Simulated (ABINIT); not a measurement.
Phonon bands calculation, with input and output: Sb (part 2 of 3)

Continued. System: Sb (Fm-3m, 1 atom in the cell). Method: Kohn-Sham DFT of a periodic cell, LDA, PseudoDojo NC SR LDA v0.4.1 standard, no spin polarisation (ABINIT 10.8.3); cutoff 1142.88 eV, 4×4×4 k-mesh, fermi-dirac of 0.05 eV. The structure derives from a Materials Project entry.

Geometry of the input (Å; fractional positions):
```
0.0000  2.3516  2.3516
2.3516  0.0000  2.3516
2.3516  2.3516  0.0000
Sb 0.0000  0.0000  0.0000
```

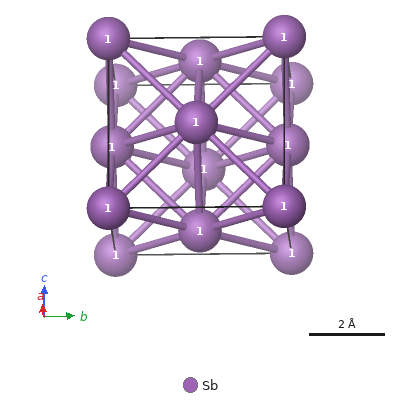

**Figure 1.** The structure (ball-and-stick view of the cell 4 times as large as that of the calculation, set on its symmetry axes, seen at an oblique angle; atoms are numbered from 1 in the order of the input).

## Log, continued
```
 Real(R)+Recip(G) space primitive vectors, cartesian coordinates (Bohr,Bohr^-1):
 R(1)=  0.0000000  4.4438056  4.4438056  G(1)= -0.1125162  0.1125162  0.1125162
 R(2)=  4.4438056  0.0000000  4.4438056  G(2)=  0.1125162 -0.1125162  0.1125162
 R(3)=  4.4438056  4.4438056  0.0000000  G(3)=  0.1125162  0.1125162 -0.1125162
 Unit cell volume ucvol=  1.7550729E+02 bohr^3
 Angles (23,13,12)=  6.00000000E+01  6.00000000E+01  6.00000000E+01 degrees
 setup1 : take into account q-point for computing boxcut.

 getcut: wavevector=  0.0000  0.0000  0.0000  ngfft=  40  40  40
         ecut(hartree)=     42.000   => boxcut(ratio)=   2.18173
--------------------------------------------------------------------------------

 ==>  initialize data related to q vector <==

 The list of irreducible perturbations for this q vector is:
    1)    idir= 1    ipert=   1

================================================================================

 The perturbation idir=   2  ipert=   1 is
 symmetric of a previously calculated perturbation.
 So, its SCF calculation is not needed.

 The perturbation idir=   3  ipert=   1 is
 symmetric of a previously calculated perturbation.
 So, its SCF calculation is not needed.

--------------------------------------------------------------------------------
 Perturbation wavevector (in red.coord.)   0.000000  0.000000  0.000000
 Perturbation : displacement of atom   1   along direction   1
 Found     4 symmetries that leave the perturbation invariant.
 symkpt : the number of k-points, thanks to the symmetries,
 is reduced to    40 .

--------------------------------------------------------------------------------

--------------------------------------------------------------------------------

 dfpt_looppert : total number of electrons, from k and k+q
  fully or partially occupied states are    1.500000E+01 and    1.500000E+01.
 Initialisation of the first-order wave-functions :
  ireadwf=   0

--- !BeginCycle
iteration_state: {dtset: 2, }
solver: {iscf: 7, nstep: 80, nline: 4, wfoptalg: 0, }
tolerances: {tolvrs: 1.00E-10, }
...

     iter   2DEtotal(Ha)        deltaE(Ha) residm    vres2
-ETOT  1   2.5216492555437     -1.551E+04 2.873E+01 1.485E+02
 ETOT  2  1.30431331263026E-02 -2.509E+00 1.611E-01 6.334E+01
 ETOT  3 -3.98730118195090E-03 -1.703E-02 3.423E-03 2.011E+00
 ETOT  4 -4.29170572988369E-03 -3.044E-04 4.259E-04 6.956E-01
 ETOT  5 -4.43727802576177E-03 -1.456E-04 1.007E-04 8.031E-05
 ETOT  6 -4.43732312214706E-03 -4.510E-08 3.808E-05 4.452E-06
 ETOT  7 -4.43732439907762E-03 -1.277E-09 1.536E-05 7.764E-09
 ETOT  8 -4.43732436269784E-03  3.820E-11 4.901E-06 4.124E-11

 At SCF step    8       vres2   =  4.12E-11 < tolvrs=  1.00E-10 =>converged.
================================================================================

 ----iterations are completed or convergence reached----

 Mean square residual over all n,k,spin=   32.273E-09; max=  49.009E-07

 2DEtotal=   -0.4437324363E-02 Ha. Also 2DEtotal=   -0.120745747132E+00 eV
    (2DErelax=   -1.5516098553E+04 Ha. 2DEnonrelax=    1.5516094116E+04 Ha)
    (  non-var. 2DEtotal :   -4.4386507298E-03 Ha)

================================================================================

 ---- first-order wavefunction calculations are completed ----

 ==> Compute Derivative Database <==

  Dynamical matrix, in cartesian coordinates,
   if specified in the inputs, asr has been imposed
     j1       j2             matrix element
  dir pert dir pert     real part    imaginary part

  Phonon wavevector (reduced coordinates) :  0.00000  0.00000  0.00000
 Phonon energies in Hartree :
   0.000000E+00  0.000000E+00  0.000000E+00
 Phonon frequencies in cm-1    :
   0.000000E+00  0.000000E+00  0.000000E+00

================================================================================
== DATASET  3 ==================================================================

--- !DatasetInfo
iteration_state: {dtset: 3, }
dimensions: {natom: 1, nkpt: 256, mband: 16, nsppol: 1, nspinor: 1, nspden: 1, mpw: 2292, }
cutoff_energies: {ecut:  42.0, pawecutdg:  -1.0, }
electrons: {nelect:   1.50000000E+01, charge:   0.00000000E+00, occopt:   3.00000000E+00, tsmear:   1.83746611E-03, }
meta: {optdriver: 1, rfphon: 1, }
...

 mkfilename : getwfk/=0, take file _WFK from output of DATASET   1.

 Exchange-correlation functional for the present dataset will be:
  LDA: Perdew-Wang 92 LSD fit to Ceperley-Alder data - ixc=7
  J.P.Perdew and Y.Wang, PRB 45, 13244 (1992)

 Real(R)+Recip(G) space primitive vectors, cartesian coordinates (Bohr,Bohr^-1):
 R(1)=  0.0000000  4.4438056  4.4438056  G(1)= -0.1125162  0.1125162  0.1125162
 R(2)=  4.4438056  0.0000000  4.4438056  G(2)=  0.1125162 -0.1125162  0.1125162
 R(3)=  4.4438056  4.4438056  0.0000000  G(3)=  0.1125162  0.1125162 -0.1125162
 Unit cell volume ucvol=  1.7550729E+02 bohr^3
 Angles (23,13,12)=  6.00000000E+01  6.00000000E+01  6.00000000E+01 degrees
 setup1 : take into account q-point for computing boxcut.

 getcut: wavevector=  0.5000  0.0000  0.0000  ngfft=  40  40  40
         ecut(hartree)=     42.000   => boxcut(ratio)=   2.12753
--------------------------------------------------------------------------------

 ==>  initialize data related to q vector <==

 The list of irreducible perturbations for this q vector is:
    1)    idir= 1    ipert=   1
    2)    idir= 2    ipert=   1

================================================================================

 The perturbation idir=   3  ipert=   1 is
 symmetric of a previously calculated perturbation.
 So, its SCF calculation is not needed.

--------------------------------------------------------------------------------
 Perturbation wavevector (in red.coord.)   0.500000  0.000000  0.000000
 Perturbation : displacement of atom   1   along direction   1
 Found     2 symmetries that leave the perturbation invariant.
 symkpt : the number of k-points, thanks to the symmetries,
 is reduced to   144 .

--------------------------------------------------------------------------------

--------------------------------------------------------------------------------

 dfpt_looppert : total number of electrons, from k and k+q
  fully or partially occupied states are    1.500000E+01 and    1.500000E+01.
 Initialisation of the first-order wave-functions :
  ireadwf=   0

--- !BeginCycle
iteration_state: {dtset: 3, }
solver: {iscf: 7, nstep: 80, nline: 4, wfoptalg: 0, }
tolerances: {tolvrs: 1.00E-10, }
...

     iter   2DEtotal(Ha)        deltaE(Ha) residm    vres2
-ETOT  1  0.13884412844402     -1.591E+04 2.931E+01 1.157E+04
 ETOT  2  -3.0304909773580     -3.169E+00 1.518E+00 1.530E+02
 ETOT  3  -3.0442091866493     -1.372E-02 9.229E-01 7.656E+00
 ETOT  4  -3.0458137768941     -1.605E-03 1.918E+00 3.237E-01
 ETOT  5  -3.0458963748891     -8.260E-05 1.499E+00 4.602E-02
 ETOT  6  -3.0459004736507     -4.099E-06 3.346E+00 7.920E-04
 ETOT  7  -3.0459005436491     -7.000E-08 2.485E+00 5.840E-05
 ETOT  8  -3.0459005523365     -8.687E-09 5.263E+00 1.652E-07
 ETOT  9  -3.0459005522674      6.912E-11 3.654E+00 5.503E-09
 ETOT 10  -3.0459005523584     -8.913E-11 8.010E+00 1.957E-09
 ETOT 11  -3.0459005523111      4.547E-11 5.459E+00 2.808E-11

 At SCF step   11       vres2   =  2.81E-11 < tolvrs=  1.00E-10 =>converged.
================================================================================

 ----iterations are completed or convergence reached----

 Mean square residual over all n,k,spin=   54.268E-04; max=  54.591E-01

 2DEtotal=   -0.3045900552E+01 Ha. Also 2DEtotal=   -0.828831763958E+02 eV
    (2DErelax=   -1.5914271146E+04 Ha. 2DEnonrelax=    1.5911225245E+04 Ha)
    (  non-var. 2DEtotal :   -3.0459002988E+00 Ha)

--------------------------------------------------------------------------------
 Perturbation wavevector (in red.coord.)   0.500000  0.000000  0.000000
 Perturbation : displacement of atom   1   along direction   2
 The set of symmetries contains only one element for this perturbation.
 symkpt : not enough symmetry to change the number of k points.

--------------------------------------------------------------------------------

--------------------------------------------------------------------------------

 dfpt_looppert : total number of electrons, from k and k+q
  fully or partially occupied states are    1.500000E+01 and    1.500000E+01.
 Initialisation of the first-order wave-functions :
  ireadwf=   0

--- !BeginCycle
iteration_state: {dtset: 3, }
solver: {iscf: 7, nstep: 80, nline: 4, wfoptalg: 0, }
tolerances: {tolvrs: 1.00E-10, }
...

     iter   2DEtotal(Ha)        deltaE(Ha) residm    vres2
-ETOT  1   1.3834368453130     -1.554E+04 2.950E+01 6.108E+01
 ETOT  2  -1.0811577323590     -2.465E+00 5.042E+01 6.433E+01
 ETOT  3  -1.0954547654952     -1.430E-02 2.558E-02 5.169E+00
 ETOT  4  -1.0963229593004     -8.682E-04 3.079E-03 1.852E-01
 ETOT  5  -1.0964003897431     -7.743E-05 5.301E-04 2.846E-03
 ETOT  6  -1.0964009769492     -5.872E-07 6.177E-04 1.463E-05
 ETOT  7  -1.0964009807182     -3.771E-09 2.692E-04 1.195E-07
 ETOT  8  -1.0964009808528     -1.346E-10 3.522E-04 3.075E-08
 ETOT  9  -1.0964009807982      5.457E-11 1.723E-04 4.594E-11

 At SCF step    9       vres2   =  4.59E-11 < tolvrs=  1.00E-10 =>converged.
================================================================================

 ----iterations are completed or convergence reached----

 Mean square residual over all n,k,spin=   44.947E-08; max=  17.231E-05

 2DEtotal=   -0.1096400981E+01 Ha. Also 2DEtotal=   -0.298345905690E+02 eV
    (2DErelax=   -1.5546235366E+04 Ha. 2DEnonrelax=    1.5545138965E+04 Ha)
    (  non-var. 2DEtotal :   -1.0963990187E+00 Ha)

================================================================================

 ---- first-order wavefunction calculations are completed ----

 ==> Compute Derivative Database <==

  Dynamical matrix, in cartesian coordinates,
   if specified in the inputs, asr has been imposed
     j1       j2             matrix element
  dir pert dir pert     real part    imaginary part

   1    1   1    1        -0.0524411255        -0.0000000017
   1    1   2    1         0.0246838010         0.0000000017
   1    1   3    1         0.0246838010         0.0000000017

   2    1   1    1         0.0246838010         0.0000000017
   2    1   2    1        -0.0524411255        -0.0000000017
   2    1   3    1        -0.0246838010        -0.0000000017

   3    1   1    1         0.0246838010         0.0000000017
   3    1   2    1        -0.0246838010        -0.0000000017
   3    1   3    1        -0.0524411255        -0.0000000017

  Phonon wavevector (reduced coordinates) :  0.50000  0.00000  0.00000
 Phonon energies in Hartree :
  -6.772868E-04 -3.536461E-04 -3.536461E-04
 Phonon frequencies in cm-1    :
  -1.486473E+02 -7.761635E+01 -7.761635E+01

================================================================================
== DATASET  4 ==================================================================

--- !DatasetInfo
iteration_state: {dtset: 4, }
dimensions: {natom: 1, nkpt: 256, mband: 16, nsppol: 1, nspinor: 1, nspden: 1, mpw: 2292, }
cutoff_energies: {ecut:  42.0, pawecutdg:  -1.0, }
electrons: {nelect:   1.50000000E+01, charge:   0.00000000E+00, occopt:   3.00000000E+00, tsmear:   1.83746611E-03, }
meta: {optdriver: 1, rfphon: 1, }
...

 mkfilename : getwfk/=0, take file _WFK from output of DATASET   1.

 Exchange-correlation functional for the present dataset will be:
  LDA: Perdew-Wang 92 LSD fit to Ceperley-Alder data - ixc=7
  J.P.Perdew and Y.Wang, PRB 45, 13244 (1992)

 Real(R)+Recip(G) space primitive vectors, cartesian coordinates (Bohr,Bohr^-1):
 R(1)=  0.0000000  4.4438056  4.4438056  G(1)= -0.1125162  0.1125162  0.1125162
 R(2)=  4.4438056  0.0000000  4.4438056  G(2)=  0.1125162 -0.1125162  0.1125162
 R(3)=  4.4438056  4.4438056  0.0000000  G(3)=  0.1125162  0.1125162 -0.1125162
 Unit cell volume ucvol=  1.7550729E+02 bohr^3
 Angles (23,13,12)=  6.00000000E+01  6.00000000E+01  6.00000000E+01 degrees
 setup1 : take into account q-point for computing boxcut.

 getcut: wavevector=  0.5000  0.5000  0.0000  ngfft=  40  40  40
         ecut(hartree)=     42.000   => boxcut(ratio)=   2.12788
--------------------------------------------------------------------------------

 ==>  initialize data related to q vector <==

 The list of irreducible perturbations for this q vector is:
    1)    idir= 1    ipert=   1

================================================================================

 The perturbation idir=   2  ipert=   1 is
 symmetric of a previously calculated perturbation.
 So, its SCF calculation is not needed.

 The perturbation idir=   3  ipert=   1 is
 symmetric of a previously calculated perturbation.
 So, its SCF calculation is not needed.

--------------------------------------------------------------------------------
 Perturbation wavevector (in red.coord.)   0.500000  0.500000  0.000000
 Perturbation : displacement of atom   1   along direction   1
 Found     2 symmetries that leave the perturbation invariant.
 symkpt : the number of k-points, thanks to the symmetries,
 is reduced to   128 .

--------------------------------------------------------------------------------

--------------------------------------------------------------------------------

 dfpt_looppert : total number of electrons, from k and k+q
  fully or partially occupied states are    1.500000E+01 and    1.500000E+01.
 Initialisation of the first-order wave-functions :
  ireadwf=   0

--- !BeginCycle
iteration_state: {dtset: 4, }
solver: {iscf: 7, nstep: 80, nline: 4, wfoptalg: 0, }
tolerances: {tolvrs: 1.00E-10, }
...

     iter   2DEtotal(Ha)        deltaE(Ha) residm    vres2
-ETOT  1   2.5705461716351     -1.578E+04 2.958E+01 1.311E+02
 ETOT  2  0.11162614529883     -2.459E+00 8.997E+00 2.105E+02
 ETOT  3  9.08306988602590E-02 -2.080E-02 1.805E-01 1.729E+01
 ETOT  4  8.92557330188311E-02 -1.575E-03 1.985E-01 5.020E-01
 ETOT  5  8.91572153194602E-02 -9.852E-05 1.942E-02 2.494E-02
 ETOT  6  8.91542313510172E-02 -2.984E-06 2.915E-02 7.866E-05
 ETOT  7  8.91542139760304E-02 -1.737E-08 5.168E-03 3.343E-05
 ETOT  8  8.91542083335253E-02 -5.643E-09 6.629E-03 4.241E-08
 ETOT  9  8.91542083226113E-02 -9.095E-12 1.417E-03 3.283E-10
 ETOT 10  8.91542083662671E-02  4.366E-11 1.652E-03 5.448E-12

 At SCF step   10       vres2   =  5.45E-12 < tolvrs=  1.00E-10 =>converged.
================================================================================

 ----iterations are completed or convergence reached----

 Mean square residual over all n,k,spin=   30.228E-07; max=  16.521E-04

 2DEtotal=    0.8915420837E-01 Ha. Also 2DEtotal=    0.242600959931E+01 eV
    (2DErelax=   -1.5782951323E+04 Ha. 2DEnonrelax=    1.5783040478E+04 Ha)
    (  non-var. 2DEtotal :    8.9155208654E-02 Ha)

================================================================================

 ---- first-order wavefunction calculations are completed ----

 ==> Compute Derivative Database <==

  Dynamical matrix, in cartesian coordinates,
   if specified in the inputs, asr has been imposed
     j1       j2             matrix element
  dir pert dir pert     real part    imaginary part

   1    1   1    1        -0.0322742580         0.0000000000

   2    1   2    1        -0.0322742580         0.0000000000

   3    1   3    1         0.0367890383         0.0000000000

  Phonon wavevector (reduced coordinates) :  0.50000  0.50000  0.00000
 Phonon energies in Hartree :
  -3.813364E-04 -3.813364E-04  4.071358E-04
 Phonon frequencies in cm-1    :
  -8.369366E+01 -8.369366E+01  8.935599E+01

== END DATASET(S) ==============================================================
================================================================================

 -outvars: echo values of variables after computation  --------
            acell      6.2844901705E+00  6.2844901705E+00  6.2844901705E+00 Bohr
           etotal1    -9.0727340501E+01
           etotal2    -4.4373243627E-03
           etotal3    -1.0964009808E+00
           etotal4     8.9154208366E-02
            fcart1    -0.0000000000E+00 -0.0000000000E+00 -0.0000000000E+00
            fcart2     0.0000000000E+00  0.0000000000E+00  0.0000000000E+00
            fcart3     0.0000000000E+00  0.0000000000E+00  0.0000000000E+00
            fcart4     0.0000000000E+00  0.0000000000E+00  0.0000000000E+00
            rprim      0.0000000000E+00  7.0710678120E-01  7.0710678120E-01
                       7.0710678120E-01  0.0000000000E+00  7.0710678120E-01
                       7.0710678120E-01  7.0710678120E-01  0.0000000000E+00
           strten1     1.5779418123E-05  1.5779418123E-05  1.5779418123E-05
                       0.0000000000E+00  0.0000000000E+00  0.0000000000E+00
           strten2     0.0000000000E+00  0.0000000000E+00  0.0000000000E+00
                       0.0000000000E+00  0.0000000000E+00  0.0000000000E+00
           strten3     0.0000000000E+00  0.0000000000E+00  0.0000000000E+00
                       0.0000000000E+00  0.0000000000E+00  0.0000000000E+00
           strten4     0.0000000000E+00  0.0000000000E+00  0.0000000000E+00
                       0.0000000000E+00  0.0000000000E+00  0.0000000000E+00
 Calculation completed.
```

## File anaddb.abo
```
.Version 10.8.3 of ANADDB
================================================================================

 -outvars_anaddb: echo values of input variables ----------------------

 Flags :
     ifcflag         1
 Miscellaneous information :
         asr         1
      chneut         0
 Interatomic Force Constants Inputs :
      dipdip         0
     dipquad         0
    quadquad         0
      ifcana         0
      ifcout         0
 Description of grid 1 :
        brav         1
       ngqpt         2         2         2
      nqshft         1
      q1shft
                     0.00000000E+00  0.00000000E+00  0.00000000E+00
 Phonon DOS information :
   dosdeltae  2.00000000E-05
    dossmear  4.55633525E-06
 Description of grid 2 (Fourier interp. or BZ sampling):
      ng2qpt        20        20        20
      ngrids         4
      q2shft         0.00000000E+00  0.00000000E+00  0.00000000E+00

================================================================================

 read the DDB information and perform some checks

  ==== Info on the Cryst% object ====
 Real(R)+Recip(G) space primitive vectors, cartesian coordinates (Bohr,Bohr^-1):
 R(1)=  0.0000000  4.4438056  4.4438056  G(1)= -0.1125162  0.1125162  0.1125162
 R(2)=  4.4438056  0.0000000  4.4438056  G(2)=  0.1125162 -0.1125162  0.1125162
 R(3)=  4.4438056  4.4438056  0.0000000  G(3)=  0.1125162  0.1125162 -0.1125162
 Unit cell volume ucvol=  1.7550729E+02 bohr^3
 Angles (23,13,12)=  6.00000000E+01  6.00000000E+01  6.00000000E+01 degrees
 Time-reversal symmetry is present
 Reduced atomic positions [iatom, xred, symbol]:
    1)    0.0000000  0.0000000  0.0000000  Sb

 DDB file with 5 blocks has been read.

================================================================================

 Calculation of the interatomic forces

       Homogeneous q point set in the B.Z.
 Grid q points  :        8
  1)   0.00000000E+00  0.00000000E+00  0.00000000E+00
  2)   5.00000000E-01  0.00000000E+00  0.00000000E+00
  3)   0.00000000E+00  5.00000000E-01  0.00000000E+00
  4)   5.00000000E-01  5.00000000E-01  0.00000000E+00
  5)   0.00000000E+00  0.00000000E+00  5.00000000E-01
  6)   5.00000000E-01  0.00000000E+00  5.00000000E-01
  7)   0.00000000E+00  5.00000000E-01  5.00000000E-01
  8)   5.00000000E-01  5.00000000E-01  5.00000000E-01

 The interatomic forces have been obtained

================================================================================

 Calculation of phonon density of states

 Average speed of sound partial sums:    -0.1075359743E-02 (at units)

 Debye frequency from partial sums:    -0.7486388877E-03 (Ha)
-Debye temperature from partial sums:    -0.2364014633E+03 (K)

 Average speed of sound:     0.1052229642E-03 (at units)

 Debye frequency from DOS:     0.7325362832E-04 (Ha)
-Debye temperature from DOS:     0.2313166630E+02 (K)

================================================================================

 Treat the first list of vectors

 [... frequencies along the path: see the file of bands ...]
================================================================================

 anaddb : the run completed successfully.
```

Timing: the ABINIT run behind this took 84 s (wall time) on 4 MPI ranks of AMD EPYC 9R45 (Zen 5). The host was shared, so the time is rough.
